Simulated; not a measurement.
## Geometry relaxation, with input and output: La24O35 (part 3 of 3)

The same run, continued: La24O35 (defect cell, 59 atoms in the cell); DFT PBE, scalar-relativistic, plane waves, PAW; cutoff 420 eV, 2×2×2 k-mesh, Gaussian smearing of 0.05 eV, collinear spins. The structure derives from an entry of the Crystallography Open Database. The run did not end well.

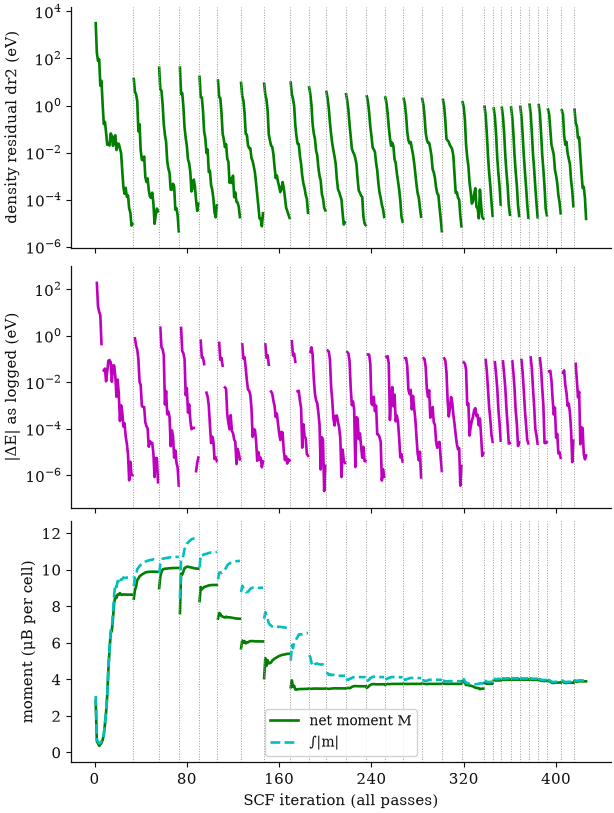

*Convergence of the self-consistent field: density residual dr2, size of the energy change and magnetic moment against the SCF iteration. The dotted lines part the SCF passes of the relaxation: geometry steps, rejected trials and re-solves on a re-selected basis.*

The 28 passes take 7 to 33 iterations each, 426 in all. The net moment goes from 2.8 to 3.9 μB per cell, with excursions between 0.4 and 10.2 on the way.

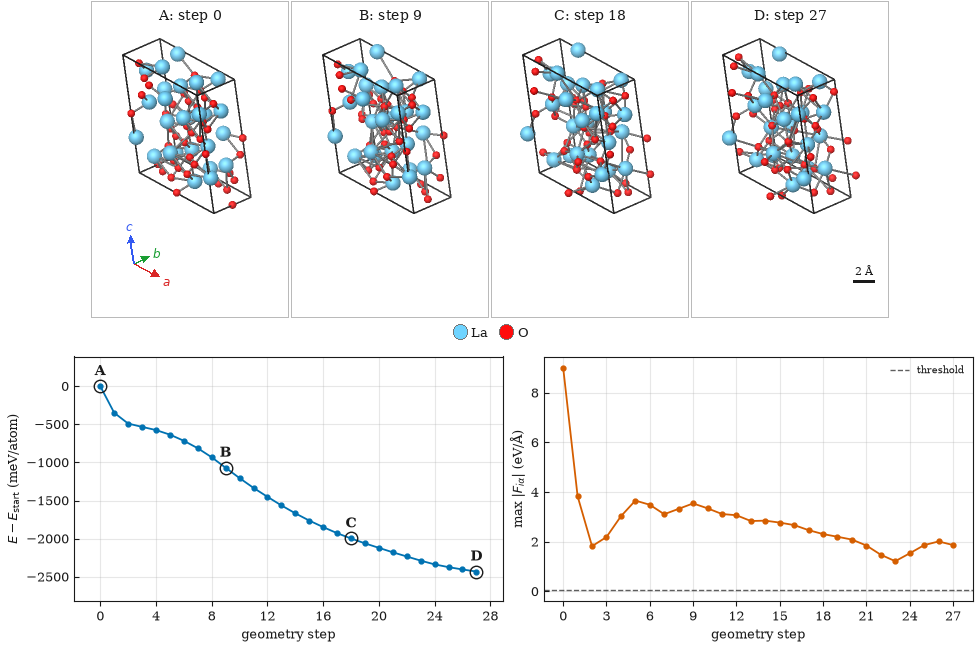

*Frames of the relaxation (ball-and-stick view of the cell of the calculation (origin shifted), seen slightly off an axis) above the curves, on which the letters mark them (the first geometry is step 0 here and step 1 in the log).*

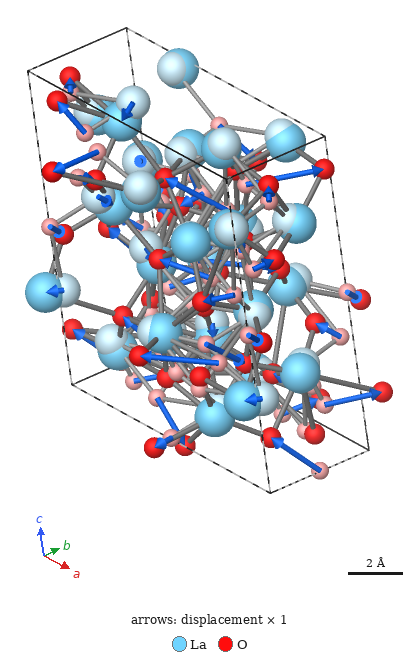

*Start (faint) and end (solid) with the displacements as blue arrows, at true length (ball-and-stick view of the cell of the calculation (origin shifted), seen slightly off an axis).*

The run was cut off at its time limit before the relaxation converged, so the last structure is only a point on the way. The largest move is that of O48, 3.05 Å. Largest moves by element: O 3.05 Å, La 0.91 Å. The cell stays as it was. Distances before and after: La24–O51 6.523 → 3.109 Å, La11–O48 5.222 → 2.277 Å, La19–O35 5.572 → 2.674 Å, La14–O39 5.198 → 2.337 Å. New near contacts form: La10–O45 (4.02 → 2.45 Å), La10–O55 (3.51 → 2.35 Å), La11–O27 (3.54 → 2.64 Å), La11–O48 (5.22 → 2.28 Å). Near contacts open: La10–O42 (2.91 → 4.09 Å), La13–O37 (2.14 → 4.00 Å), La13–O39 (2.91 → 5.12 Å), La14–O27 (2.90 → 3.88 Å). Among the angles that change: O32–La6–O53 95.5° → 175.1°, O47–La23–O48 74.5° → 150.6°, La4–O52–La5 101.1° → 172.4°. The energy falls by 2432 meV per atom in 27 geometry steps. The largest force component goes from 9 to 1.9 eV/Å. (Atoms are counted from 1 in the order of the input.)

## Trajectory as extended XYZ (Å, eV, eV/Å), 3 of the 28 frames kept, from step=1 to step=28
```
59
Lattice="-5.8950 3.4035 -6.1200 5.8950 -3.4035 -6.1200 -5.8950 -10.2104 6.1200" Properties=species:S:1:pos:R:3:forces:R:3 step=1 energy=-169804.45571
La   -5.8868   -7.9119   -4.5717    0.0202  -0.7597  -0.2727
La   -5.8950   -7.9415    1.5300    0.0821  -0.0404   1.2912
La   -1.9650   -7.9415    1.5300   -0.0117   0.0632   1.4102
La   -1.9650   -7.9415   -4.5900    0.1107   0.0397   1.6230
La   -3.9300   -4.5380    1.5300    0.0145  -0.0457   1.1658
La   -3.9300   -4.5380   -4.5900    0.0589  -0.1209   1.1337
La    0.0000   -4.5380   -4.5900   -0.0083   0.0133   1.1513
La   -5.8950   -1.1345   -4.5900   -0.0077  -0.0380   1.1946
La   -1.9650   -1.1345   -4.5900    0.0261  -0.0029   1.2397
La    3.9300   -4.5380   -4.5900    0.1331   0.0551   1.1536
La   -3.9402    2.2345   -4.5756    0.0239   0.0393   1.0181
La    1.9650   -1.1345   -4.5900    0.0668   0.1296   1.2951
La   -3.9300   -9.0759   -1.5300   -0.0346  -0.0258  -1.1496
La   -9.7924   -5.7038   -1.5703   -0.4817   0.0457   0.6831
La   -5.8950   -5.6725   -1.5300    0.0351   0.0637  -1.3471
La    0.0000   -9.0759   -1.5300    0.2325  -0.0600  -1.2415
La   -1.9650   -5.6725   -7.6500   -0.1460  -0.0186  -1.1654
La   -1.9650   -5.6725   -1.5300   -0.0376  -0.0016  -1.1967
La   -3.9300   -2.2690   -7.6500   -0.0065  -0.0171  -1.1501
La   -3.9300   -2.2690   -1.5300   -0.0090   0.0312  -1.1700
La    0.0000   -2.2690   -1.5300   -0.0383   0.0730  -1.2537
La    0.0000   -2.2690   -7.6500   -0.0331   0.0006  -1.2300
La    3.9015   -2.2149   -7.6337    0.0485  -0.2823  -1.3421
La   -1.9650    1.1345   -7.6500    0.0496  -0.0044  -1.3625
O    -5.4038   -9.3596    0.0000    3.9982   7.0388  -0.0140
O    -1.4737   -9.3596    0.0000    3.4400   6.8650   0.0651
O    -7.3688   -5.9561    0.0000    4.1854   7.0345   0.0072
O    -3.4387   -5.9561    0.0000    4.1185   7.0475   0.0159
O    -3.4387   -5.9561   -6.1200    3.7639   6.5757  -0.1236
O     0.4912   -5.9561   -6.1200    3.9923   6.9620   0.0153
O    -5.4038   -2.5526   -6.1200    4.0269   7.0832  -0.0121
O    -1.4737   -2.5526   -6.1200    4.0211   6.9301  -0.0128
O    -1.4737   -2.5526    0.0000    3.8611   6.7378  -0.0105
O    -3.4387    0.8509   -6.1200    4.0317   6.9496  -0.1784
O     2.4563   -2.5526   -6.1200    4.0282   6.9439   0.2872
O    -8.8110   -6.8060   -0.0054   -9.0132   0.1948  -0.1300
O    -2.9475  -10.2104    0.0000   -8.1667   0.0273  -0.0190
O    -4.9450   -6.8267   -6.1307   -7.9017  -0.8450   0.1721
O    -4.9125   -6.8070    0.0000   -8.0260  -0.1539   0.1017
O    -0.9825   -6.8070    0.0000   -7.8168  -0.0408  -0.0473
O    -0.9825   -6.8070   -6.1200   -7.7859   0.0187  -0.0060
O    -2.9475   -3.4035    0.0000   -8.1061   0.0867   0.0248
O    -2.9475   -3.4035   -6.1200   -7.9683  -0.0072  -0.0291
O     0.9825   -3.4035   -6.1200   -8.0669  -0.0968  -0.0528
O    -4.9125    0.0000   -6.1200   -8.1064  -0.0620   0.0317
O    -0.9825    0.0000   -6.1200   -7.9000  -0.1036   0.0353
O     4.9019   -3.3909   -6.0948   -2.3123   3.3429  -0.2501
O    -1.4146  -11.0293   -0.0186    4.9795  -7.2617   0.0335
O    -7.3688   -7.6578    0.0000    4.0925  -7.2305  -0.0071
O    -3.4387   -7.6578    0.0000    3.8949  -6.8916  -0.1090
O    -3.4051   -7.6814   -6.0861    2.9671  -7.5032  -0.5924
O    -5.4038   -4.2544    0.0000    3.9111  -6.8389   0.0699
O    -5.4038   -4.2544   -6.1200    3.8813  -6.9579  -0.0976
O    -1.4737   -4.2543   -6.1200    3.9846  -6.8908   0.0444
O    -1.4737   -4.2543    0.0000    4.1121  -6.9921  -0.0245
O    -3.4387   -0.8509   -6.1200    4.0262  -6.9160   0.0573
O     2.4563   -4.2543   -6.1200    3.8923  -7.0170  -0.0086
O    -5.4062    2.5343   -6.1249    4.0092  -0.3154   0.3278
O     0.4912   -0.8509   -6.1200    3.8645  -6.8507  -0.0424
59
Lattice="-5.8950 3.4035 -6.1200 5.8950 -3.4035 -6.1200 -5.8950 -10.2104 6.1200" Properties=species:S:1:pos:R:3:forces:R:3 step=15 energy=-169902.85937
La   -6.2392   -7.7878   -5.1808    0.8060   0.5783   0.3907
La   -6.2415   -8.0480    1.7180   -0.8256   0.4911   0.6477
La   -2.2579   -7.9618    1.2495   -1.1266   0.2176  -0.6917
La   -1.9807   -7.4386   -4.6502   -0.2614  -0.3959   0.1070
La   -3.7244   -4.3767    1.4783    0.1623   0.0895   0.2116
La   -3.5890   -4.3739   -4.6071    0.1513   0.8561   0.0314
La    0.5415   -3.9406   -5.0446    0.5353   0.4664  -0.5288
La   -5.7534   -1.5836   -4.5886   -0.6894  -0.4180  -0.1503
La   -1.6620   -1.2697   -4.4361    0.3415   0.2035   0.2419
La    4.1421   -4.5866   -4.8161    0.6358  -0.1371  -0.3148
La   -3.4939    1.6158   -4.9122   -0.2861  -0.7021  -0.3901
La    1.5794   -0.7754   -4.3689   -0.1154   0.0211   0.0153
La   -3.7351   -9.5130   -1.5727    0.5156  -0.1078  -0.7509
La   -9.5421   -5.3429   -1.3568    0.8162   0.5917  -0.4533
La   -5.8866   -5.8618   -0.9148    0.6997  -0.1556   0.6868
La    0.2104   -8.6700   -1.4245    0.4824   0.5423   0.6668
La   -1.7890   -5.2875   -7.3236    0.7679  -0.3293   0.6675
La   -1.8329   -5.3507   -1.3666   -0.1170   0.4665  -0.4275
La   -3.4910   -1.6731   -7.5127    0.4230   0.0407   0.7622
La   -4.1683   -2.2912   -1.7139    0.1024   0.0172  -0.2912
La    0.2797   -2.3080   -1.5320    1.0528  -0.0629  -1.0878
La   -0.3931   -1.9472   -7.9040    0.3693  -0.1213   0.1023
La    3.1341   -2.3425   -7.3082    1.1059   0.1373   0.1052
La   -1.4305    1.1234   -8.0391    0.0361   0.0194  -0.8705
O    -5.1489   -9.2598    0.1714    0.5045  -0.5813   0.5784
O    -1.2143   -9.3287   -0.1465    0.2085   0.2416  -0.5800
O    -7.4058   -6.0323    0.9280    0.0917  -0.5469   1.3762
O    -3.4644   -5.6654   -0.1849   -0.8904  -0.0278  -0.4938
O    -3.3718   -6.1219   -6.0360    0.1319  -0.3291   0.2740
O     0.5387   -5.7281   -5.9418   -0.2132   0.1198  -0.6036
O    -5.4548   -1.8713   -6.9888    0.1109   1.5308  -1.3342
O    -1.3151   -2.7015   -5.9934   -0.2358  -0.5688  -0.1942
O    -1.3008   -2.0278   -0.5630   -1.0318   0.2474  -1.1964
O    -3.5085    0.9262   -7.3169    0.2696  -0.4350   0.0095
O     2.8857   -2.5990   -4.3481   -0.3905  -0.3094   1.6185
O    -9.1451   -6.8590    0.0681   -1.4454   0.2712   0.1744
O    -2.8487  -10.3585    0.6230    0.7177  -0.6570   0.4157
O    -5.1090   -7.3751   -7.0901   -0.4609  -0.1022  -0.8686
O    -4.9388   -6.7739    0.9341    1.4120  -0.5603   2.8483
O    -1.1210   -6.7109    0.1133    0.6535   0.2143   0.1998
O    -1.5902   -7.5520   -7.1923   -0.1897  -0.2413  -1.7927
O    -3.1969   -3.4106   -0.4858   -0.2774  -0.5383  -0.9325
O    -3.4203   -3.8193   -7.0537   -0.8541   0.0547  -0.9110
O     0.5389   -3.8022   -7.5916   -1.0931   0.0926  -1.8797
O    -5.4596    0.8027   -4.7555   -0.1991   0.6633   1.5131
O    -1.5050   -0.2004   -6.2409   -0.2165  -0.5214  -0.2986
O     4.9181   -2.8768   -6.0443   -0.8508   0.2306   0.0299
O    -1.4558  -10.9946   -2.0189   -1.2294   0.2612  -2.3444
O    -7.1810   -7.8385   -0.4240    0.6598   0.5531  -0.9932
O    -3.1888   -7.7480   -0.8866    0.4633   0.2417  -1.7100
O    -4.1084   -8.3241   -4.2619   -0.7685   0.1603   1.4555
O    -5.6151   -4.4253    0.6716   -1.1156   0.1294   1.1840
O    -5.3950   -4.7579   -5.3066   -0.0531  -0.3099   1.7361
O    -1.5509   -4.9714   -4.8472    0.7608  -0.2812   1.6658
O    -1.4643   -4.2272    0.6487   -0.4714   0.3130   1.3790
O    -3.6605   -1.1610   -5.1247    0.4655  -0.4771   0.6226
O     2.6354   -4.2379   -6.4127   -0.9802  -0.0068   0.9966
O    -4.8555    3.1291   -6.2881    0.8864  -0.1798  -0.4072
O     1.1207   -1.4265   -6.5379    0.0512  -0.9608  -0.2167
59
Lattice="-5.8950 3.4035 -6.1200 5.8950 -3.4035 -6.1200 -5.8950 -10.2104 6.1200" Properties=species:S:1:pos:R:3:forces:R:3 step=28 energy=-169947.94780
La   -5.7575   -7.4319   -5.1410   -0.0735  -0.1330   0.0990
La   -5.9621   -7.6320    1.8532    0.3345   0.2136  -0.2195
La   -2.1186   -7.9328    1.2640    0.5444  -0.2409   0.5856
La   -2.2722   -7.5582   -4.4013    0.0840  -0.0653  -0.1890
La   -3.6945   -4.5601    1.6665   -0.0276  -0.1026  -0.1382
La   -3.7594   -4.2831   -4.9517   -0.2357   0.0033  -0.0517
La    0.3543   -4.4207   -4.6547   -0.2660  -0.3763   0.2728
La   -5.7471   -1.2038   -4.8389    0.1331   0.4322  -0.4076
La   -1.4182   -1.2076   -4.7087   -0.2346  -0.0066  -0.2953
La    4.1762   -4.7934   -4.9678   -0.4043   0.1641   0.2377
La   -3.4103    2.0934   -4.9217   -0.1266   0.5152  -0.0585
La    1.7378   -0.9509   -4.5865    0.8162  -0.3322  -0.3933
La   -3.7127   -9.2647   -1.5576   -0.0526   0.3641   0.3686
La   -9.5917   -4.9963   -1.8643   -0.0939  -0.0707  -0.2189
La   -5.8213   -5.4629   -0.8555   -0.1322   0.0260  -0.4995
La    0.0107   -8.4795   -1.7137    0.0551   0.0107  -0.1038
La   -1.8096   -5.3992   -7.4822   -0.2294  -0.0613  -0.1582
La   -1.9597   -5.3026   -1.4010   -0.1337  -0.2581   0.0517
La   -3.3930   -1.5895   -7.5288    0.1223  -0.0651  -0.2659
La   -3.9757   -2.0529   -1.7193   -0.1157  -0.0934   0.0830
La    0.5365   -2.1811   -1.7930   -0.1550  -0.0252   0.1521
La    0.0240   -2.2169   -7.9648    0.4388  -0.2724   0.1002
La    3.9206   -2.3686   -7.2812    0.6157  -0.0706  -0.5807
La   -1.5749    1.2579   -8.4684    0.1953   0.0987   0.0402
O    -4.4160   -9.0234    0.8153    0.2051  -0.0741   0.6209
O    -1.6044   -9.3501   -0.4618   -0.2476  -0.2987   0.5116
O    -7.4523   -6.2404    1.1192   -0.0296   0.0845  -0.2407
O    -3.6514   -6.3681    0.1342   -0.0442  -0.2048   0.1142
O    -3.5459   -6.4508   -6.0740   -0.2290  -0.0514  -0.1860
O     0.0433   -5.8205   -6.3178   -0.2402  -0.3608   0.0344
O    -5.5815   -0.9864   -7.4592   -0.1657  -0.0121  -0.2452
O    -1.2576   -3.1741   -6.0910    0.2352  -0.0361   0.0171
O    -1.6536   -1.5209   -1.6420   -0.1087   0.5100  -0.5464
O    -3.3871    0.7860   -6.8450    0.0963  -0.1244   0.4577
O     2.2637   -3.2041   -3.3821   -0.1449  -0.1739   0.2332
O    -9.6521   -6.2309    0.0434   -1.0428   0.2572  -0.3105
O    -2.0983  -10.6365    1.8406   -0.1879   0.4006   1.8663
O    -5.7663   -7.6214   -7.6472   -0.3887  -0.2346  -0.2857
O    -3.9481   -6.5912    2.7973    0.2120   0.3970   0.4210
O    -0.5980   -6.5920    0.1758    0.2309  -0.0905   0.1552
O    -1.5318   -7.6513   -8.1046   -0.0842  -0.0181  -0.2551
O    -3.8956   -4.0921   -1.0059   -0.1506  -0.2249  -0.6689
O    -3.8225   -3.9180   -7.4575   -0.0237   0.0823  -0.1816
O    -0.0982   -4.4242   -8.6900   -0.0662  -0.3379  -0.3649
O    -5.4214    1.1909   -4.2393   -0.1487   0.1007   0.0209
O    -1.1182   -0.5060   -6.8364    0.4585  -0.1751  -0.4388
O     4.9103   -2.7431   -5.2473   -0.2186   0.2539   0.2328
O    -2.5061  -11.1995   -2.8565   -0.0870  -0.0688  -0.1634
O    -6.5218   -7.6352   -0.9307    0.4619  -0.0204  -0.0851
O    -2.1866   -7.4859   -2.1896    0.3577  -0.1866  -0.1283
O    -4.5959   -8.5792   -3.4731   -0.0005   0.0379   0.0236
O    -5.8324   -4.3104    1.8296   -0.0281   0.0792   0.8358
O    -5.5502   -5.2608   -4.1930    0.0432  -0.1504   0.3475
O    -1.8620   -5.0056   -3.8005   -0.2653  -0.0171   0.0258
O    -1.7865   -3.7009    0.7534   -0.1574   0.2586  -0.4396
O    -3.5190   -1.7918   -4.7827   -0.0086  -0.4494   0.4154
O     2.2420   -4.0733   -6.1326   -0.3505   0.2412   0.0410
O    -4.7817    3.2648   -6.9480    0.4927   0.3961   0.1177
O     1.7214   -1.4368   -6.7345    0.5669   0.5563  -0.3628
```

Timing: the run behind this (59 atoms in its input) was stopped at its time limit after 44 min of wall time on 8 threads of Intel Xeon Platinum 8175M (Skylake/Cascade Lake), with a peak memory of 12 GiB. The command was `dft run input.yaml --threads 8 --pin off --max-ram 16384MiB --backend cpu --events-out ev --progress --plain --runs-dir out`. The host was shared, and the program was a development build.
